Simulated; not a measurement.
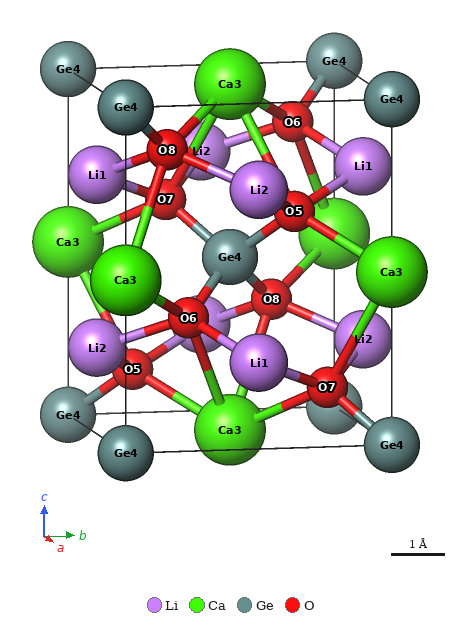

The structure as given in the input (ball-and-stick view of the cell 2 times as large as that of the calculation, set on its symmetry axes, seen slightly off an axis; atoms are numbered from 1 in the order of the input).

**Li2CaGeO4: single-point calculation**

- system: Li2CaGeO4 (I-42m, 8 atoms in the cell)
- method: DFT PBE, scalar-relativistic, plane waves, PAW, no spin polarisation

The structure derives from an entry of the Crystallography Open Database. Figures and captions count atoms from 1; the log counts them from 0 in places.

## The input
```yaml
crystal:
  lattice:
    - [-2.5705, 2.5705, 3.2975]
    - [2.5705, -2.5705, 3.2975]
    - [2.5705, 2.5705, -3.2975]
  atoms:
    - { symbol: Li, position: [0.75, 0.25, 0.5] }
    - { symbol: Li, position: [0.25, 0.75, 0.5] }
    - { symbol: Ca, position: [0.5, 0.5, 0.0] }
    - { symbol: Ge, position: [0.0, 0.0, 0.0] }
    - { symbol: O, position: [0.348, 0.348, 0.398] }
    - { symbol: O, position: [0.652, 0.05, 0.0] }
    - { symbol: O, position: [0.95, 0.95, 0.602] }
    - { symbol: O, position: [0.05, 0.652, 0.0] }
basis:
  ecutwfc: 420
kpoints:
  mp_grid: { grid: [6, 6, 6] }
hamiltonian:
  xc: pbe
scf:
  occupations: { method: gaussian, width: 0.1 }
output:
  forces: true
  stress: true
  eigenvalues: true
```

Hardware: 4 threads of an x86-64 CPU, shared host.

Run as:
```bash
dft run input.yaml --threads 4 --pin off --max-ram 5120MiB --backend cpu --events-out ev --progress --plain --runs-dir out
```

## Log
```
Engine: dft, x86_64-unknown-linux-gnu
Pseudopotentials: kind: paw
Pseudopotential: Li, paw, valence charge 3, recommended cutoff 420 eV (normal), Li.paw
Pseudopotential: Ca, paw, valence charge 10, recommended cutoff 420 eV (normal), Ca.paw
Pseudopotential: Ge, paw, valence charge 14, recommended cutoff 420 eV (normal), Ge.paw
Pseudopotential: O, paw, valence charge 6, recommended cutoff 420 eV (normal), O.paw
Functional definition: PBE
  parameter kappa = 0.804
  parameter beta = 0.06672455060314922
  exchange = pbe_x(kappa = kappa, mu = beta*pi^2/3)
  correlation = pbe_c(beta = beta)
Crystal: 8 atoms, lattice volume = 87.153 Å³
Basis set: ecut = 420 eV, 1691 PW (Γ), exchange–correlation on 72×72×72 points (8 copies of the dense FFT grid, shifted against one another)
Bands: 35, of which v1, the nominal top of the filled ones, is band 27 counted from 1 (26 counted from 0)
Symmetry: 8 space group operations
Space group: I-42m (ITA 121), of the structure as read, at distance tolerance 4.4e-5 Å
k-points: 30 of 216 (time reversal used)
Non-local potential: Li, projectors of the file, l = 0: 3, l = 1: 2, l = 2: 1
Non-local potential: Ca, projectors of the file, l = 0: 3, l = 1: 2, l = 2: 2
Non-local potential: Ge, projectors of the file, l = 0: 2, l = 1: 2, l = 2: 3, l = 3: 1
Non-local potential: O, projectors of the file, l = 0: 2, l = 1: 2, l = 2: 1
PAW form: soft (Blöchl's): semilocal exchange-correlation on the pseudo side does not see the compensation charge
PAW one-centre angular grid: Li, 110 points (default); XC on 64 Gauss nodes
PAW one-centre angular grid: Ca, 110 points (default); XC on 64 Gauss nodes
PAW one-centre angular grid: Ge, 590 points (default); XC on 64 Gauss nodes
PAW one-centre angular grid: O, 110 points (default); XC on 64 Gauss nodes
Initial density: superposition of atomic densities (neutral atoms: chi_scale 0, normalization atom), corrected by the library's trained network
Initial wavefunctions: pseudopotential atomic-orbital guess
Functional: x = pbe(κ = 0.804, μ = 0.2195149727645171), c = pbe(β = 0.06672455060314922)
SCF iter   1: F=—  HF=-8798.985920 eV  |F-HF|=—  |Δ(HF+E_count)|=         —  Δρ=8.73e-4  dr2=1.50e-4  ethr=1.77e-3  ⟨swp⟩=8.3  Hψ=5545  notcnv=0  defer=1
preconditioner: auto → Resta (q_TF=auto, 2.519 Å⁻¹)  ε∞=3.2  [insulator: Δε(μ)=4.461 eV  Ē_g=18.502 eV  σ=0.100 eV  W_gap=1.00  n_scr=18 (ndim 8)  ℏωp=27.6 eV  f_vac=0.015  D(μ)=0.00/eV (n_scr^D=0)  ε∞_Penn≈3.2]
SCF iter   2: F=—  HF=-8798.986691 eV  |F-HF|=—  |Δ(HF+E_count)|=   7.71e-4  Δρ=5.01e-4  dr2=5.25e-5  ethr=2.78e-7  ⟨swp⟩=2.0  Hψ=2100  notcnv=0  defer=1
SCF iter   3: F=—  HF=-8798.987055 eV  |F-HF|=—  |Δ(HF+E_count)|=   3.64e-4  Δρ=8.38e-5  dr2=3.16e-6  ethr=9.72e-8  ⟨swp⟩=2.0  Hψ=1615  notcnv=0
automatic band count: iteration 3 solves 34 bands in place of 35: the levels show a gap, and the empty bands left out lie too high to hold charge; the band table lists the bands solved (type scf.n_extra_bands for more)
SCF iter   4: F=—  HF=-8798.987057 eV  |F-HF|=—  |Δ(HF+E_count)|=   1.54e-6  Δρ=4.14e-5  dr2=6.73e-7  ethr=5.85e-9  ⟨swp⟩=2.0  Hψ=1299  notcnv=0
SCF iter   5: F=—  HF=-8798.987057 eV  |F-HF|=—  |Δ(HF+E_count)|=   3.69e-7  Δρ=1.34e-5  dr2=1.15e-7  ethr=1.25e-9  ⟨swp⟩=2.0  Hψ=1453  notcnv=0
SCF iter   6: F=-8798.987057 eV  HF=-8798.987057 eV  |F-HF|=1.15e-9  |Δ(HF+E_count)|=   2.46e-8  Δρ=3.52e-6  dr2=6.43e-9  ethr=1.85e-10  ⟨swp⟩=7.6  Hψ=3830  notcnv=0
SCF 1 converged in 6 iterations: F = -8798.987057 eV  dr2 = 6.43e-9
  greatest PAW one-centre occupation: 1.000 electrons in one spin orbital (limit 2), on the Li atom at site 1 (counted from 0), in its partial waves of l = 0
```

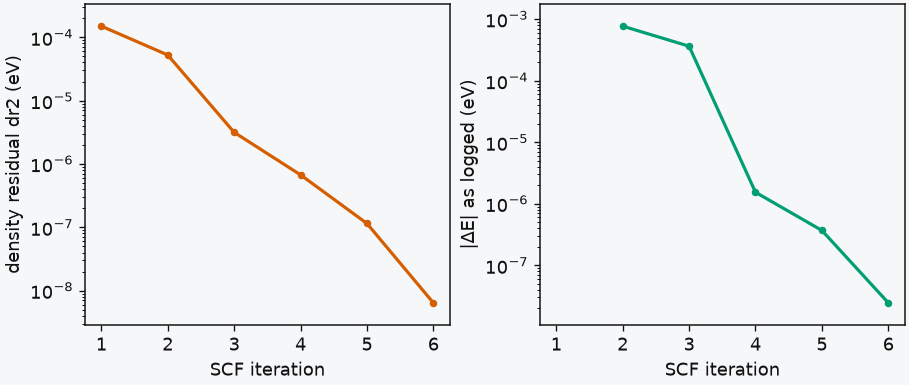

Convergence of the self-consistent field: density residual dr2 and size of the energy change against the SCF iteration. The residual falls at every step.

```
SCF converged after 6 iterations
Free energy (F): -8798.987057 eV
Harris-Foulkes:  -8798.987057 eV  (|F-HF|=1.15e-9)
Internal energy: -8798.987057 eV  (E = F + TS)
E sigma→0 (E₀):  -8798.987057 eV
Fermi energy:    7.993488 eV
--- Per-component energies (eV) ---
  E_band       = -450.400263
  E_kinetic    = 1143.287712
  E_local      = -4862.644871  (includes V_loc(G=0)·N_el)
  E_nonlocal   = 615.497243
  E_hartree    = 1927.685249
  E_xc         = -533.827504
  E_vxc        = -646.156850  (∫ρ·V_xc dr)
  E_paw        = -3559.128507  (= ΣΔE_a)
  E_vpaw       = -555.762946  (= ΣTr[D̂ρ^β])
  E_aug_tail   = 0.010175  (compensation charges beyond the density's cutoff)
  E_ewald      = -3529.866554
  E_smearing   = -0.000000  (= −TS)
  E_closure    = 0.000000  (closes the sum)
  Σ components = -8798.987057   (vs F -8798.987057, Δ=0.00e0)
--- Forces (eV/Å), atoms counted from 1 ---
  atom   1  Li     0.00000000     0.00000000     0.00000000
  atom   2  Li     0.00000000     0.00000000    -0.00000000
  atom   3  Ca     0.00000000    -0.00000000    -0.00000000
  atom   4  Ge    -0.00000000    -0.00000000     0.00000000
  atom   5  O      0.60908027     0.60908027     0.49383520
  atom   6  O      0.60908027    -0.60908027    -0.49383520
  atom   7  O     -0.60908027    -0.60908027     0.49383520
  atom   8  O     -0.60908027     0.60908027    -0.49383520
  max |Σ_I F_I| component: 3.33e-16 eV/Å
--- Stress (GPa, compression-positive) ---
        5.274879       0.000000      -0.000000
        0.000000       5.274879       0.000000
       -0.000000       0.000000       5.349829
  P = ⅓ Tr σ = 5.2999 GPa (52.999 kbar)
--- Band table (eV; the first three rows and the last of 30) ---
  k-point 0: bands = ["-36.5694", "-36.5621", "-32.1239", "-16.8828", "-16.8828", "-16.8800", "-16.6169", "-16.5882", "-13.2292", "-13.2292", "-13.1879", "-11.9289", "-9.9798", "-9.9798", "-9.7809", "0.2827", "1.8677", "1.8677", "2.0161", "4.2864", "4.4865", "4.6240", "4.6570", "4.6570", "5.4488", "5.4488", "5.6235", "10.2239", "12.0426", "13.3816", "13.5941", "13.5941", "13.5998", "15.3587"]
  k-point 1: bands = ["-36.5689", "-36.5626", "-32.1237", "-16.8827", "-16.8821", "-16.8795", "-16.6170", "-16.5882", "-13.2895", "-13.2309", "-13.1985", "-11.7923", "-10.0541", "-9.9737", "-9.8006", "0.0982", "1.8210", "2.1295", "2.2961", "4.1758", "4.4236", "4.6616", "4.7069", "5.0243", "5.0649", "5.3355", "5.5321", "10.7647", "12.0533", "12.8009", "13.6014", "13.6436", "13.8769", "15.5388"]
  k-point 2: bands = ["-36.5677", "-36.5636", "-32.1234", "-16.8825", "-16.8815", "-16.8775", "-16.6170", "-16.5880", "-13.3411", "-13.2370", "-13.2343", "-11.6343", "-10.0970", "-9.9612", "-9.8678", "-0.1188", "1.7392", "2.3096", "3.0698", "4.1449", "4.2056", "4.5591", "4.7918", "4.9016", "5.0576", "5.2282", "5.4831", "11.7618", "12.3216", "12.6500", "13.5564", "13.6986", "14.0592", "14.7559"]
  k-point 29: bands = ["-36.5662", "-36.5650", "-32.1224", "-16.8809", "-16.8772", "-16.8772", "-16.6175", "-16.5886", "-13.3290", "-13.3214", "-13.3214", "-11.4089", "-10.0453", "-9.9864", "-9.9864", "-0.3748", "3.1903", "3.2853", "3.3793", "3.4868", "3.4868", "3.9675", "3.9675", "4.1544", "5.4750", "5.4750", "5.7631", "12.0587", "12.6920", "12.6920", "13.0002", "13.9436", "14.0022", "14.8735"]
```

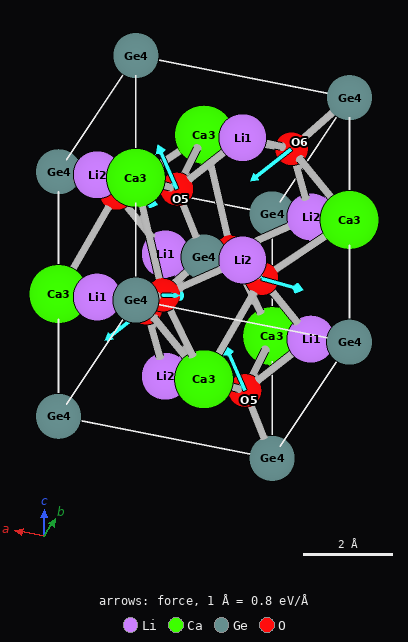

Forces on the atoms as teal arrows (ball-and-stick view of the cell 2 times as large as that of the calculation, set on its symmetry axes, seen at an oblique angle; atoms are numbered from 1 in the order of the input). The largest act on all 4 O atoms (0.99 eV/Å). The geometry is not a stationary point of this energy.

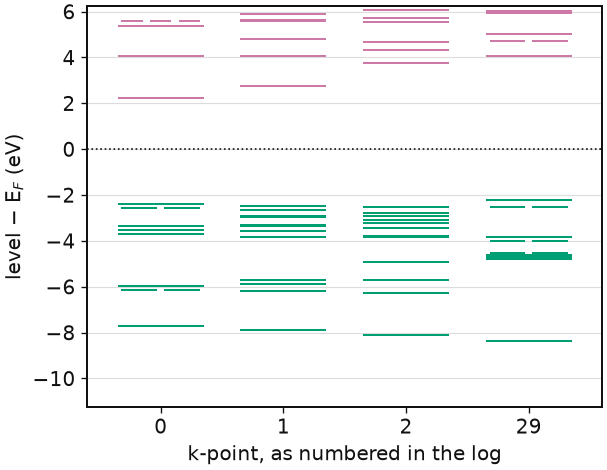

Kohn–Sham levels near the Fermi level (dotted) at the few k-points that the log prints; levels within 0.02 eV of each other stand side by side. Among these points the highest filled and lowest empty levels are 4.46 eV apart, which is the gap on the mesh.

## Summary

- outcome: converged
- space group (tolerance 0.01 Å): I-42m (121)
- electrons treated: 54
- free energy: −8798.9871 eV
- Fermi energy: 7.993 eV
- gap on the k-point mesh: 4.46 eV
- pressure: 5.30 GPa
- largest force (length of the vector): 0.993 eV/Å
- wall time: 1.3 s (CPU time 4.4 s)
- peak memory: 0.58 GiB

## Remarks

The cell is under a pressure of 5.3 GPa at this level, so it is not at its equilibrium volume.
